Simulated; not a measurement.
**SiO₂: geometry relaxation**

- system: SiO₂ (12 atoms in the cell)
- method: DFT r2SCAN, scalar-relativistic, plane waves, PAW, no spin polarisation

The structure derives from a Materials Project entry.

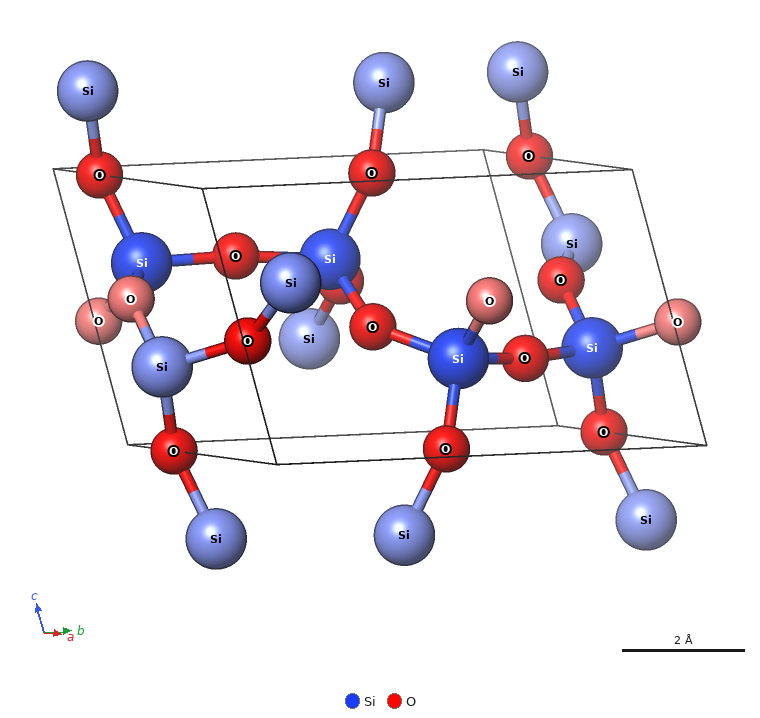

Fig. 1: The input geometry (ball-and-stick view of the cell of the calculation, seen at an oblique angle; neighbours outside the cell are drawn fainter). An atom can appear more than once, as a periodic image. Near neighbours in the periodic cell (some may lie outside the picture): Si has 4 O at 1.60 to 1.61 Å; O has 2 Si at 1.60 to 1.61 Å.

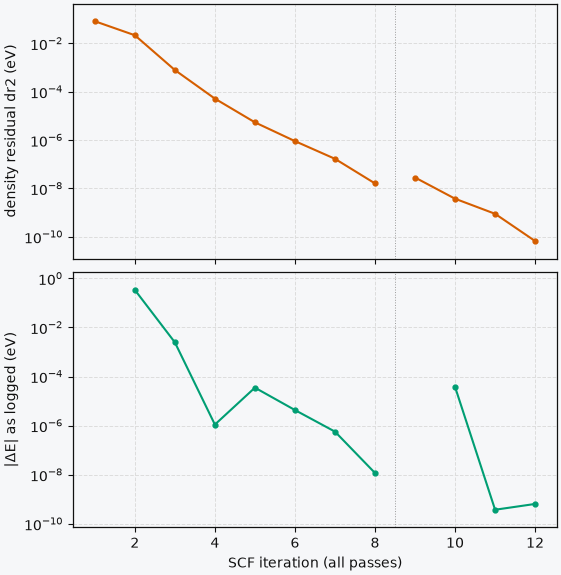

Fig. 2: Convergence of the self-consistent field: density residual dr2 and size of the energy change against the SCF iteration. The dotted lines part the SCF passes of the relaxation: geometry steps, rejected trials and re-solves on a re-selected basis. The passes take 8 and 4 iterations.

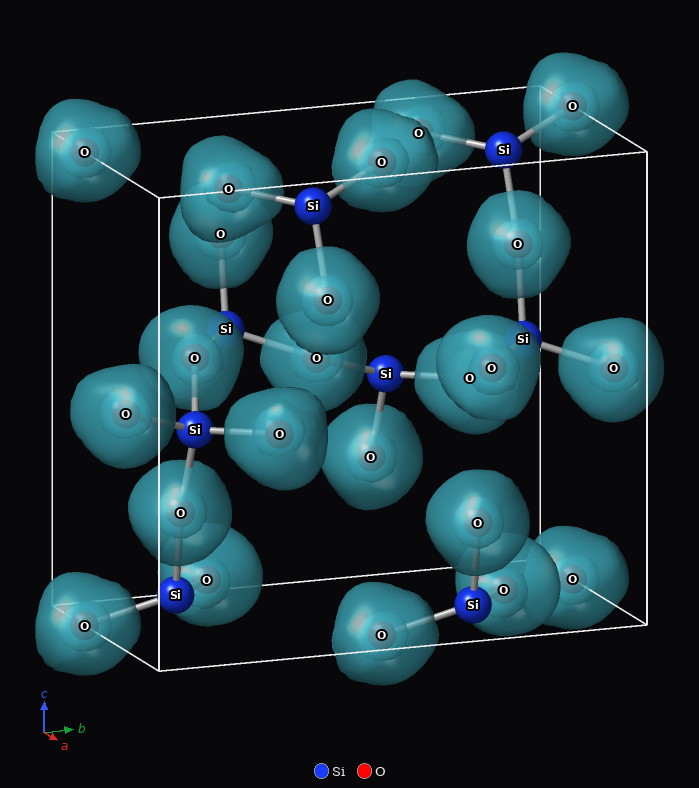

Fig. 3: Isosurface of the electron localisation function at 0.75 (cyan), seen slightly off an axis. Core shells and regions of very low density are left out. Sticks mark near contacts. The outline is the cell set on symmetry axes. Along the contacts the grid gives the following. The fields are those of the smooth PAW valence density.

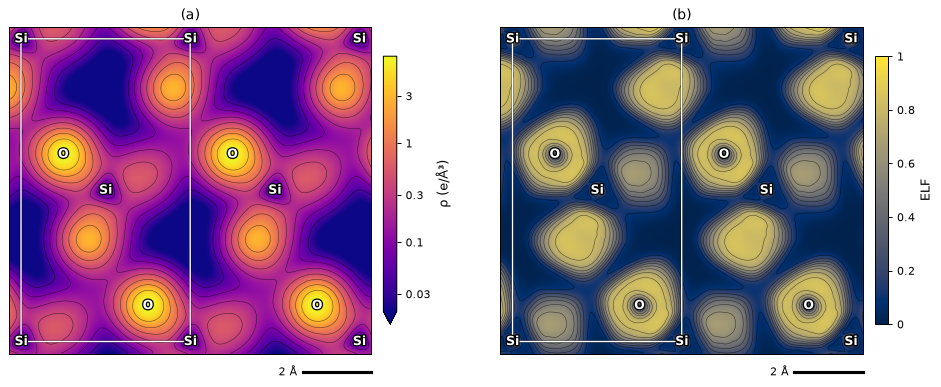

Fig. 4: (a) valence electron density; (b) ELF on the (001) plane of the conventional cell. The section cuts through Si and O sites. Si–O (1.61 Å): ρ is about 1.3 e/Å³ halfway; the ELF peaks at about 0.85 between the atoms, which marks a shared but strongly polarised pair. Away from the nuclei the density in this plane falls to 0.004 e/Å³ at its lowest.

The input that produced these results follows, with the program's output.

### Input file
```yaml
crystal:
  lattice:
    - [4.9278105626, 0.0, -0.0233184496]
    - [0.0, 8.2022292052, 0.0]
    - [-2.4441849235, 0.0, 4.4201567513]
  atoms:
    - { symbol: Si, position: [0.5722534086, 0.9384030864, 0.327360733] }
    - { symbol: Si, position: [0.4277465914, 0.4384030864, 0.672639267] }
    - { symbol: Si, position: [0.2445994594, 0.0641009336, 0.6720734258] }
    - { symbol: Si, position: [0.7554005406, 0.5641009336, 0.3279265742] }
    - { symbol: O, position: [0.8778612055, 0.0502558669, 0.4356871136] }
    - { symbol: O, position: [0.1221387945, 0.5502558669, 0.5643128864] }
    - { symbol: O, position: [0.3072239097, 0.0011105502, -0.0004022074] }
    - { symbol: O, position: [0.5581644152, 0.4523774733, 0.4364196403] }
    - { symbol: O, position: [0.345877985, 0.2512530895, 0.6918756358] }
    - { symbol: O, position: [0.6927760903, 0.5011105502, 1.0004022074] }
    - { symbol: O, position: [0.4418355848, 0.9523774733, 0.5635803597] }
    - { symbol: O, position: [0.654122015, 0.7512530895, 0.3081243642] }
basis:
  ecutwfc: 500
kpoints:
  mp_grid: { grid: [6, 4, 6] }
hamiltonian:
  xc: r2scan
scf:
  occupations: { method: gaussian, width: 0.02 }
output:
  forces: true
  stress: true
  eigenvalues: true
  write_density: true
  write_potential: true
  elf: true
  volumetric_format: npy
relax:
  adjacent_minimum: "off"
  f_tol: 0.005
  max_steps: 80
  cell: { stress_tol: 0.05 }
```

Launch command:
```bash
dft run input.yaml --threads 2 --pin off --max-ram 5120MiB --backend cpu --events-out ev --progress --plain --runs-dir out
```

### Log
```
Engine: dft, aarch64-unknown-linux-gnu
Pseudopotentials: kind: paw
Pseudopotential: Si, paw, valence charge 4, recommended cutoff 500 eV (meta_gga), Si.paw
Pseudopotential: O, paw, valence charge 6, recommended cutoff 500 eV (meta_gga), O.paw
Functional definition: r2SCAN
  parameter k0 = 0.174
  parameter k1 = 0.065
  parameter a1 = 4.9479
  exchange = r2scan_x(k0 = k0, k1 = k1, a1 = a1)
  correlation = r2scan_c
Crystal: 12 atoms, lattice volume = 178.191 Å³
Basis set: ecut = 500 eV, 4525 PW (Γ), exchange–correlation on 144×240×160 points (64 copies of the dense FFT grid, shifted against one another)
Bands: 44, of which v1, the nominal top of the filled ones, is band 32 counted from 1 (31 counted from 0)
Symmetry: 2 space group operations
Space group: P21 (ITA 4), of the structure as read, at distance tolerance 5.6e-5 Å
k-points: 60 of 144 (time reversal used)
Non-local potential: Si, projectors of the file, l = 0: 2, l = 1: 2, l = 2: 2
Non-local potential: O, projectors of the file, l = 0: 2, l = 1: 2, l = 2: 1
PAW form: soft (Blöchl's): semilocal exchange-correlation on the pseudo side does not see the compensation charge
PAW frozen core: Si, regenerated for the run's functional (the file was generated under x = pbe(κ = 0.804, μ = 0.2195149727645171), c = pbe(β = 0.06672455060314922))
PAW frozen core: O, regenerated for the run's functional (the file was generated under x = pbe(κ = 0.804, μ = 0.2195149727645171), c = pbe(β = 0.06672455060314922))
PAW one-centre angular grid: Si, 302 points (default); XC on 160 Gauss nodes
PAW one-centre angular grid: O, 302 points (default); XC on 160 Gauss nodes
Initial density: superposition of atomic densities (neutral atoms: chi_scale 0, normalization atom), corrected by the library's trained network
Initial wavefunctions: pseudopotential atomic-orbital guess
Functional: x = r2scan, c = r2scan; τ floored in thin density (d = 2e-4 eV/Å³)
SCF iter   1: F=—  HF=-7119.948473 eV  |F-HF|=—  |Δ(HF+E_count)|=         —  Δρ=6.84e-3  dr2=8.33e-2  dr2_τ=1.06e0  ethr=1.77e-3  ⟨swp⟩=7.5  Hψ=13704  notcnv=0  defer=39
preconditioner: auto → Resta (q_TF=auto, 2.300 Å⁻¹)  ε∞=2.5  [insulator: Δε(μ)=6.378 eV  Ē_g=17.907 eV  σ=0.020 eV  W_gap=1.00  n_scr=36 (ndim 8)  ℏωp=22.3 eV  f_vac=0.247  D(μ)=0.00/eV (n_scr^D=0)  ε∞_Penn≈2.5]
SCF iter   2: F=—  HF=-7120.286027 eV  |F-HF|=—  |Δ(HF+E_count)|=   3.38e-1  Δρ=4.38e-3  dr2=2.19e-2  dr2_τ=1.95e-3  ethr=1.30e-4  ⟨swp⟩=3.2  Hψ=5795  notcnv=0  defer=352
SCF iter   3: F=—  HF=-7120.283553 eV  |F-HF|=—  |Δ(HF+E_count)|=   2.47e-3  Δρ=6.92e-4  dr2=7.95e-4  dr2_τ=2.17e-4  ethr=3.42e-5  ⟨swp⟩=2.0  Hψ=4097  notcnv=0  defer=352
SCF iter   4: F=—  HF=-7120.283552 eV  |F-HF|=—  |Δ(HF+E_count)|=   1.10e-6  Δρ=2.30e-4  dr2=5.21e-5  dr2_τ=9.00e-6  ethr=1.24e-6  ⟨swp⟩=2.0  Hψ=4213  notcnv=0  defer=352
SCF iter   5: F=—  HF=-7120.283517 eV  |F-HF|=—  |Δ(HF+E_count)|=   3.51e-5  Δρ=7.15e-5  dr2=5.43e-6  dr2_τ=1.00e-6  ethr=8.14e-8  ⟨swp⟩=2.0  Hψ=4035  notcnv=0  defer=352
SCF iter   6: F=—  HF=-7120.283521 eV  |F-HF|=—  |Δ(HF+E_count)|=   4.30e-6  Δρ=2.16e-5  dr2=9.08e-7  dr2_τ=2.88e-8  ethr=8.49e-9  ⟨swp⟩=2.0  Hψ=3746  notcnv=0  defer=352
SCF iter   7: F=—  HF=-7120.283522 eV  |F-HF|=—  |Δ(HF+E_count)|=   5.67e-7  Δρ=1.03e-5  dr2=1.68e-7  dr2_τ=8.02e-9  ethr=1.42e-9  ⟨swp⟩=2.0  Hψ=4208  notcnv=0  defer=352
SCF iter   8: F=-7120.283522 eV  HF=-7120.283522 eV  |F-HF|=5.68e-9  |Δ(HF+E_count)|=   1.17e-8  Δρ=3.12e-6  dr2=1.61e-8  dr2_τ=3.03e-10  ethr=1.56e-10  ⟨swp⟩=16.6  Hψ=20094  notcnv=0
SCF 1 converged in 8 iterations: F = -7120.283522 eV  dr2 = 1.61e-8
  greatest PAW one-centre occupation: 0.869 electrons in one spin orbital (limit 2), on the O atom at site 5 (counted from 0), in its partial waves of l = 0
relax step   1: F+E_penalty+E_count = -7120.28352176 eV  Δ(F+E_penalty+E_count) = +0.000e0 eV  max|allowed force component| = 5.541e-4 eV/Å  Δτ_max = 0.0000 Å  P = +0.045 GPa  Ω = 178.191 Å³  (8 SCF iters, dr2 threshold 1.00e-7 eV, accepted)
Initial density: handed on by an earlier stage of this run
Initial wavefunctions: pseudopotential atomic-orbital guess (no wavefunctions were taken with the density)
iter 1 solved again at ethr=2.16e-7 eV; its pass at ethr=3.10e-3 eV (dr2=1.38e-4 eV) is discarded
SCF iter   1: F=—  HF=-7120.283559 eV  |F-HF|=—  |Δ(HF+E_count)|=         —  Δρ=4.10e-6  dr2=2.83e-8  dr2_τ=8.49e-10  ethr=2.16e-7  ⟨swp⟩=4.1  Hψ=21645  notcnv=0
eigensolver tolerance schedule: the retry pair's looser diagonalisation over-reported the residual by 4879.19 of it (diagonalisation noise at 0.52 of the residual, at the tolerance the schedule requests for it); recorded, not acted on — ethr = c·dr2/N_el stays at c = 1.0e-1
preconditioner: auto → Resta (q_TF=auto, 2.300 Å⁻¹)  ε∞=2.6  [insulator: Δε(μ)=6.335 eV  Ē_g=17.826 eV  σ=0.020 eV  W_gap=1.00  n_scr=36 (ndim 8)  ℏωp=22.3 eV  f_vac=0.248  D(μ)=0.00/eV (n_scr^D=0)  ε∞_Penn≈2.6]
SCF iter   2: F=—  HF=-7120.283522 eV  |F-HF|=—  |Δ(HF+E_count)|=   3.75e-5  Δρ=2.44e-6  dr2=3.75e-9  dr2_τ=1.96e-9  ethr=4.43e-11  ⟨swp⟩=3.1  Hψ=5864  notcnv=0
SCF iter   3: F=—  HF=-7120.283522 eV  |F-HF|=—  |Δ(HF+E_count)|=  3.72e-10  Δρ=1.10e-6  dr2=8.90e-10  dr2_τ=8.39e-11  ethr=5.85e-12  ⟨swp⟩=2.4  Hψ=4466  notcnv=0
SCF iter   4: F=-7120.283522 eV  HF=-7120.283522 eV  |F-HF|=9.09e-12  |Δ(HF+E_count)|=  6.41e-10  Δρ=2.35e-7  dr2=6.63e-11  dr2_τ=1.62e-11  ethr=1.00e-12  ⟨swp⟩=5.9  Hψ=14398  notcnv=0
SCF 2 converged in 4 iterations: F = -7120.283522 eV  dr2 = 6.63e-11
relax step   2: F+E_penalty+E_count = -7120.28352176 eV  Δ(F+E_penalty+E_count) = -5.406e-9 eV  max|allowed force component| = 5.485e-4 eV/Å  Δτ_max = 0.0000 Å  P = +0.045 GPa  Ω = 178.191 Å³  stress off target by 4.65e-2 GPa  SCF on the basis re-selected at this cell (its energy is not comparable with the rows above)  (4 SCF iters)
basis re-selected at this cell: Δ(F+E_penalty+E_count) = -5.406e-9 eV, ΔP = +0.000 GPa vs the last step (what re-selecting the basis moved, of the pressure what is left beyond the Pulay correction that the steps carried, after the strain that the cell walked since its last selection, with what the two solves' SCF thresholds leave and, on support functions, any second-order correction that the steps lacked; it is no measure of the basis error at this ecutwfc). This SCF's stress stands 4.65e-2 GPa from its target on what of the cell is left free (relax.cell.stress_tol is 5.00e-2 GPa) and its largest allowed force component is 5.48e-4 eV/Å (relax.f_tol is 5.00e-3 eV/Å): within both
SCF converged after 4 iterations
Free energy (F): -7120.283522 eV
Harris-Foulkes:  -7120.283522 eV  (|F-HF|=9.09e-12)
Internal energy: -7120.283522 eV  (E = F + TS)
E sigma→0 (E₀):  -7120.283522 eV
Fermi energy:    3.772564 eV
--- Per-component energies (eV) ---
  E_band       = -419.938634
  E_kinetic    = 1620.947766
  E_local      = -4678.019426  (includes V_loc(G=0)·N_el)
  E_nonlocal   = 472.064926
  E_hartree    = 1737.993207
  E_xc         = -799.964414
  E_vxc        = -1059.232721  (∫ρ·V_xc dr)
  E_paw        = -3367.939385  (= ΣΔE_a)
  E_vpaw       = -318.649185  (= ΣTr[D̂ρ^β])
  E_aug_tail   = 0.008444  (compensation charges beyond the density's cutoff)
  E_vtau       = 66.954671  (kinetic-family band-sum trace: ∫τ·v_τ [+ j·A + Jᵃ·Aᵃ] dr)
  E_ewald      = -2104.813380
  E_core_change = -0.561259  (= ΣΔE_core)
  E_smearing   = -0.000000  (= −TS)
  E_closure    = -0.000000  (closes the sum)
  Σ components = -7120.283522   (vs F -7120.283522, Δ=0.00e0)
--- Forces (eV/Å), atoms counted from 1 ---
  atom   1  Si     0.00016705     0.00001396    -0.00003925
  atom   2  Si    -0.00016705     0.00001396     0.00003925
  atom   3  Si    -0.00000703    -0.00008583    -0.00001853
  atom   4  Si     0.00000703    -0.00008583     0.00001853
  atom   5  O      0.00002356     0.00046654    -0.00004291
  atom   6  O     -0.00002356     0.00046654     0.00004291
  atom   7  O     -0.00024378     0.00015458     0.00011482
  atom   8  O      0.00027887    -0.00055052    -0.00020054
  atom   9  O     -0.00001873    -0.00001099     0.00001213
  atom  10  O      0.00024378     0.00015458    -0.00011482
  atom  11  O     -0.00027887    -0.00055052     0.00020054
  atom  12  O      0.00001873    -0.00001099    -0.00001213
  max |Σ_I F_I| component: 2.45e-5 eV/Å
--- Stress (GPa, compression-positive) ---
        0.046250       0.000000       0.000557
        0.000000       0.043719       0.000000
        0.000557       0.000000       0.045030
  P = ⅓ Tr σ = 0.0450 GPa (0.450 kbar)
--- Band table (eV; the first three rows and the last of 60) ---
  k-point 0: bands = ["-19.7630", "-19.3269", "-18.3687", "-17.7353", "-17.7049", "-17.7043", "-17.6802", "-17.6796", "-9.0151", "-7.7848", "-6.0009", "-5.2237", "-5.1092", "-4.9624", "-4.9278", "-4.6966", "-2.3948", "-2.1446", "-1.9008", "-1.8011", "-1.6616", "-1.2760", "-1.2030", "-1.1796", "-1.1518", "-1.1233", "-0.7084", "-0.1141", "0.0050", "0.2168", "0.4578", "0.6022", "6.9403", "9.4581", "9.8940", "10.5806", "10.5961", "11.1926", "11.7282", "12.0750", "12.3377", "12.6332", "13.1373", "13.1382"]
  k-point 1: bands = ["-19.6883", "-19.2455", "-18.4504", "-17.8058", "-17.7426", "-17.7130", "-17.7084", "-17.6952", "-8.8245", "-7.5804", "-6.2008", "-5.1668", "-5.0682", "-5.0148", "-4.8417", "-4.6406", "-2.4325", "-2.1352", "-1.9078", "-1.8431", "-1.6826", "-1.4568", "-1.3865", "-1.1989", "-1.0717", "-0.9576", "-0.7517", "-0.3186", "-0.0556", "0.1692", "0.3698", "0.6039", "7.3131", "9.7291", "9.9640", "10.6554", "10.7380", "11.0850", "11.8340", "11.9485", "12.4459", "12.4629", "12.7816", "13.3163"]
  k-point 2: bands = ["-19.4895", "-19.0253", "-18.6755", "-18.1114", "-17.7605", "-17.7263", "-17.7168", "-17.7124", "-8.3561", "-7.0746", "-6.6568", "-5.3696", "-5.0009", "-4.8437", "-4.6594", "-4.5774", "-2.4999", "-2.0501", "-2.0474", "-1.9513", "-1.8073", "-1.6674", "-1.5740", "-1.2427", "-0.9847", "-0.9810", "-0.6069", "-0.5739", "-0.2516", "0.0585", "0.1601", "0.6044", "8.2527", "10.1452", "10.3227", "10.5843", "10.8438", "10.9930", "11.4523", "11.8544", "12.1324", "12.8125", "12.8620", "13.4512"]
  k-point 59: bands = ["-19.1878", "-19.1878", "-18.5000", "-18.5000", "-17.7456", "-17.7456", "-17.7062", "-17.7062", "-7.7383", "-7.7383", "-6.1198", "-6.1198", "-4.7608", "-4.7608", "-4.5654", "-4.5654", "-2.4428", "-2.4428", "-2.1612", "-2.1612", "-1.6768", "-1.6768", "-1.3724", "-1.3724", "-0.8930", "-0.8930", "-0.3502", "-0.3502", "-0.0191", "-0.0191", "0.1811", "0.1811", "9.7525", "9.7525", "10.1930", "10.1930", "11.3362", "11.3362", "11.7051", "11.7051", "12.0826", "12.0826", "12.8974", "12.8974"]
--- Relaxed structure (1 steps of the walk, 1 accepted, 1 SCFs on fresh bases) ---
  F+E_penalty+E_count = -7120.28352176 eV   max|allowed force component| = 5.485e-4 eV/Å   (the final SCF, on the basis selected at the relaxed cell)
  cell:  # Å, volume = 178.1910 Å³
    - [4.9278105626, 0.0, -0.0233184496]
    - [0.0, 8.2022292052, 0.0]
    - [-2.4441849235, 0.0, 4.4201567513]
  atoms:
    - { symbol: Si, position: [0.5722534085999998, 0.9384030864000001, 0.327360733] }
    - { symbol: Si, position: [0.42774659140000004, 0.4384030864, 0.672639267] }
    - { symbol: Si, position: [0.24459945939999994, 0.06410093360000002, 0.6720734257999998] }
    - { symbol: Si, position: [0.7554005405999998, 0.5641009336000001, 0.3279265742] }
    - { symbol: O, position: [0.8778612054999999, 0.05025586690000001, 0.43568711359999995] }
    - { symbol: O, position: [0.12213879450000004, 0.5502558669, 0.5643128864] }
    - { symbol: O, position: [0.3072239097, 0.0011105502, -0.0004022073999999994] }
    - { symbol: O, position: [0.5581644152, 0.45237747330000005, 0.4364196403] }
    - { symbol: O, position: [0.34587798500000005, 0.2512530895000001, 0.6918756357999999] }
    - { symbol: O, position: [0.6927760903000001, 0.5011105502000001, 1.0004022074] }
    - { symbol: O, position: [0.44183558479999996, 0.9523774733000001, 0.5635803597] }
    - { symbol: O, position: [0.654122015, 0.7512530895000001, 0.3081243642] }
```

### Trajectory as extended XYZ (Å, eV, eV/Å), 2 frames, from step=1 to step=2
```
12
Lattice="4.9278 0.0000 -0.0233 0.0000 8.2022 0.0000 -2.4442 0.0000 4.4202" Properties=species:S:1:pos:R:3:forces:R:3 step=1 energy=-7120.28352 pressure_GPa=0.04
Si    2.0198    7.6970    1.4336    0.0002   0.0000   0.0000
Si    0.4638    3.5959    2.9632   -0.0002   0.0000   0.0000
Si   -0.4373    0.5258    2.9650    0.0000  -0.0001   0.0000
Si    2.9210    4.6269    1.4319    0.0000  -0.0001   0.0000
O     3.2610    0.4122    1.9053    0.0000   0.0005   0.0000
O    -0.7774    4.5133    2.4915    0.0000   0.0005   0.0000
O     1.5149    0.0091   -0.0089   -0.0003   0.0002   0.0001
O     1.6838    3.7105    1.9160    0.0003  -0.0006  -0.0002
O     0.0133    2.0608    3.0501    0.0000   0.0000   0.0000
O     0.9687    4.1102    4.4058    0.0003   0.0002  -0.0001
O     0.7998    7.8116    2.4808   -0.0003  -0.0006   0.0002
O     2.4703    6.1620    1.3467    0.0000   0.0000   0.0000
12
Lattice="4.9278 0.0000 -0.0233 0.0000 8.2022 0.0000 -2.4442 0.0000 4.4202" Properties=species:S:1:pos:R:3:forces:R:3 step=2 energy=-7120.28352 pressure_GPa=0.04
Si    2.0198    7.6970    1.4336    0.0002   0.0000   0.0000
Si    0.4638    3.5959    2.9632   -0.0002   0.0000   0.0000
Si   -0.4373    0.5258    2.9650    0.0000  -0.0001   0.0000
Si    2.9210    4.6269    1.4319    0.0000  -0.0001   0.0000
O     3.2610    0.4122    1.9053    0.0000   0.0005   0.0000
O    -0.7774    4.5133    2.4915    0.0000   0.0005   0.0000
O     1.5149    0.0091   -0.0089   -0.0002   0.0002   0.0001
O     1.6838    3.7105    1.9160    0.0003  -0.0006  -0.0002
O     0.0133    2.0608    3.0501    0.0000   0.0000   0.0000
O     0.9687    4.1102    4.4058    0.0002   0.0002  -0.0001
O     0.7998    7.8116    2.4808   -0.0003  -0.0006   0.0002
O     2.4703    6.1620    1.3467    0.0000   0.0000   0.0000
```

### Summary

| quantity | value |
| --- | --- |
| outcome | converged |
| space group (tolerance 0.01 Å) | C222₁ (20) |
| electrons treated | 64 |
| free energy | −7120.2835 eV |
| Fermi energy | 3.773 eV |
| gap on the k-point mesh | 6.34 eV |
| pressure | 0.04 GPa |
| final volume | 178.19 Å³ |
| largest force (length of the vector) at the end | 0.001 eV/Å |
| final cell | a = 4.928 Å, b = 8.202 Å, c = 5.051 Å, α = 90.00°, β = 119.21°, γ = 90.00° |
| hardware | 2 threads of Arm Neoverse V2, 24 GiB of memory available, shared host |
| wall time | 94 s (CPU time 3.1 min) |
| peak memory | 0.96 GiB |
